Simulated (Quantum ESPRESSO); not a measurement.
Relaxation of cell and atoms, with input and output: VO2

System: VO2 (P4₂/mnm, 6 atoms in the cell).
Method: Kohn-Sham DFT of a periodic cell, PW91 with D4, PseudoDojo 0.4.1 SR PBE standard, spin-polarised (Quantum ESPRESSO 7.5).

The structure derives from a Materials Project entry.

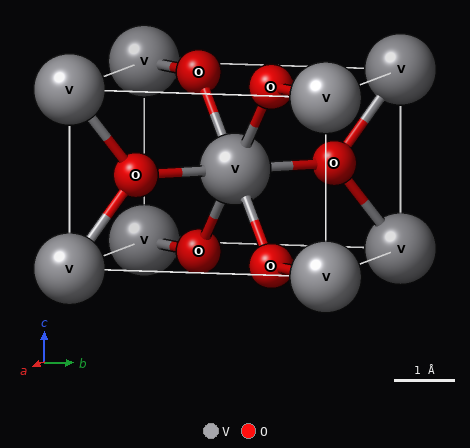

Figure 1. The input geometry (ball-and-stick view of the cell of the calculation, seen slightly off an axis). Near neighbours in the crystal (not all of them lie inside the picture): V has 6 O at 1.91 to 1.99 Å; O has 3 V at 1.91 to 1.99 Å.

**Summary**

```tsv
quantity	value
outcome	converged
space group (tolerance 0.01 Å)	P4₂/mnm (136)
electrons treated	50
free energy	−5829.4601 eV
dispersion energy	−1.1335 eV
Fermi energy	11.205 eV
gap on the k-point mesh	none (metallic)
net moment of the cell	2.00 μB
integrated absolute moment	2.47 μB
pressure	−0.18 GPa
final volume	58.40 Å³
largest force (length of the vector) at the end	0.004 eV/Å
final cell	a = 4.546 Å, b = 4.546 Å, c = 2.826 Å, α = 90.00°, β = 90.00°, γ = 90.00°
hardware	1 thread of Intel Xeon @ 2.60GHz (Ice Lake), 24 GiB of memory available, shared host
wall time	7.5 min
peak memory	0.16 GiB
```

Further notes kept with the run: potentials made for another functional. Points of doubt noted for this run: coarse mesh; potentials made for another functional.

**Input file**
```python
import numpy as np
from ase.calculators.espresso import Espresso, EspressoProfile
from ase import Atoms

atoms = Atoms(['V', 'V', 'O', 'O', 'O', 'O'],
              cell=[[4.5072020454, 0.0, 0.0], [0.0, 4.5072020454, 0.0], [0.0, 0.0, 3.04445]],
              scaled_positions=[[0.5, 0.5, 0.5], [0.0, 0.0, 0.0], [0.200358, 0.799642, 0.5], [0.799642, 0.200358, 0.5], [0.700358, 0.700358, 0.0], [0.299642, 0.299642, 0.0]],
              pbc=True)
atoms.set_initial_magnetic_moments([2.0, 2.0, 0.0, 0.0, 0.0, 0.0])

input_data = {
    'control': {'calculation': 'scf', 'prefix': 'pwscf', 'outdir': './tmp', 'tprnfor': True, 'tstress': True, 'disk_io': 'low'},
    'system': {'ecutwfc': 84.0, 'nbnd': 37, 'input_dft': 'pw91', 'occupations': 'smearing', 'smearing': 'fd', 'degauss': 0.00367493, 'nspin': 2},
    'electrons': {'conv_thr': 1.2e-09, 'electron_maxstep': 120, 'mixing_beta': 0.3},
}
pseudopotentials = {'V': 'V.upf', 'O': 'O.upf'}
profile = EspressoProfile(command='pw.x', pseudo_dir='pseudo')
dft = Espresso(profile=profile, input_data=input_data, pseudopotentials=pseudopotentials, kpts=(3, 3, 5), koffset=(0, 0, 0))
from ase.calculators.mixing import SumCalculator
from dftd4.ase import DFTD4
d4 = DFTD4(method='pw91')
atoms.calc = SumCalculator([dft, d4])

from ase.optimize import LBFGS
from ase.filters import FrechetCellFilter
done = LBFGS(FrechetCellFilter(atoms), trajectory='opt.traj').run(fmax=0.02, steps=30)
print('converged', done)
print('cell (A)', np.round(atoms.cell.cellpar(), 5))
print(f'energy {atoms.get_potential_energy():.8f} eV')
print('forces (eV/A)')
print(np.round(atoms.get_forces(), 6))
print('stress (eV/A^3, Voigt)')
print(np.round(atoms.get_stress(), 8))
print(f'Fermi level {dft.get_fermi_level():.4f} eV')
print(f'D4 part {d4.get_potential_energy(atoms):.8f} eV')
atoms.write('final.traj')
```

Launched with:
```bash
OMP_NUM_THREADS=1 python run.py
```

**Log**
```
Step          Energy          fmax
LBFGS:    0    -5829.104959        1.568945
LBFGS:    1    -5829.148008        1.469534
LBFGS:    2    -5829.337030        0.475511
LBFGS:    3    -5829.351852        0.389957
LBFGS:    4    -5829.408928        0.462910
LBFGS:    5    -5829.417445        0.388839
LBFGS:    6    -5829.442078        0.232975
LBFGS:    7    -5829.456399        0.195631
LBFGS:    8    -5829.459480        0.058433
LBFGS:    9    -5829.459560        0.012796
converged True
cell (A) [ 4.54586  4.54586  2.82589 90.      90.      90.     ]
energy -5829.45955967 eV
forces (eV/A)
[[-0.        0.        0.      ]
 [-0.        0.       -0.      ]
 [ 0.003119 -0.003119  0.      ]
 [-0.003119  0.003119  0.      ]
 [ 0.003119  0.003119 -0.      ]
 [-0.003119 -0.003119 -0.      ]]
stress (eV/A^3, Voigt)
[ 0.00131478  0.00131478  0.00078226 -0.          0.          0.        ]
Fermi level 11.2047 eV
D4 part -1.13350336 eV
```

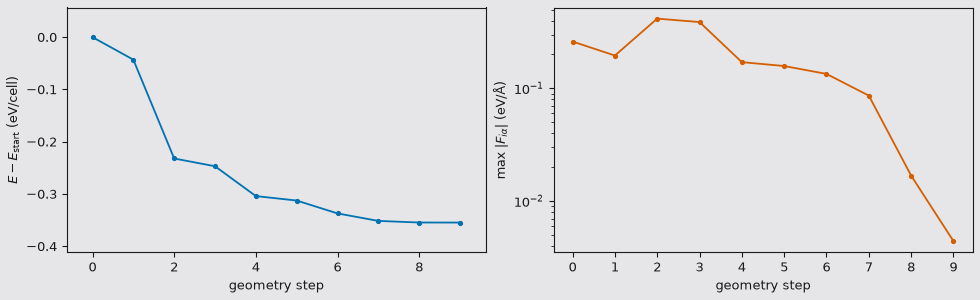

Figure 2. Progress of the relaxation, step by step (steps are counted from 0).

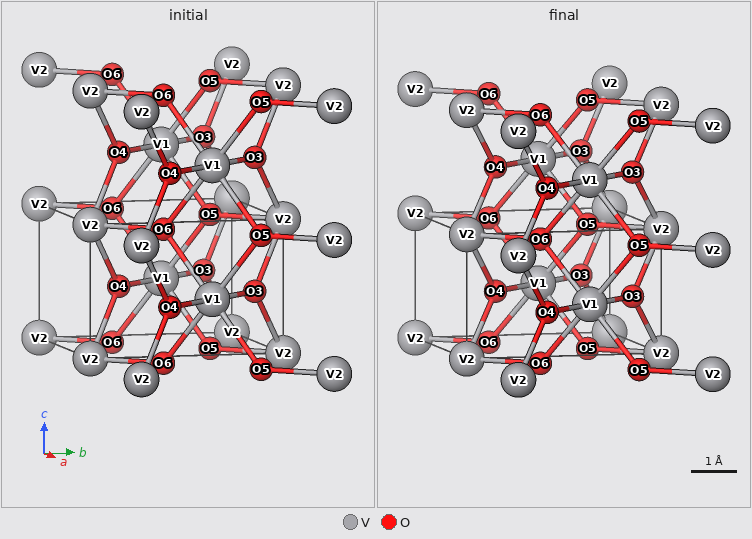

Figure 3. Before (left) and after (right) the relaxation, at one scale (ball-and-stick view of the cell of the calculation, repeated 2 × 1 × 2, seen slightly off an axis). After 9 geometry steps the energy has fallen by 0.355 eV per cell of the calculation. Largest force component: 0.26 eV/Å at the start, 0.0044 eV/Å at the end. The atoms keep their places relative to the cell (all moves are under 0.005 Å). The drawn cell changes as follows: a = b 4.507 → 4.546 Å (+0.9 %), c 3.044 → 2.826 Å (−7.2 %); the volume changes by −5.6 %. Distances before and after: V1–O5 1.987 → 1.914 Å, V1–O3 1.910 → 1.923 Å. Among the angles that change: O5–V1–O5 100.0° → 95.1°, O5–V1–O6 80.0° → 84.9°, V2–O3–V2 100.0° → 95.1°. The space group stays P4_2/mnm (No. 136). (Atoms are counted from 1 in the order of the input.)
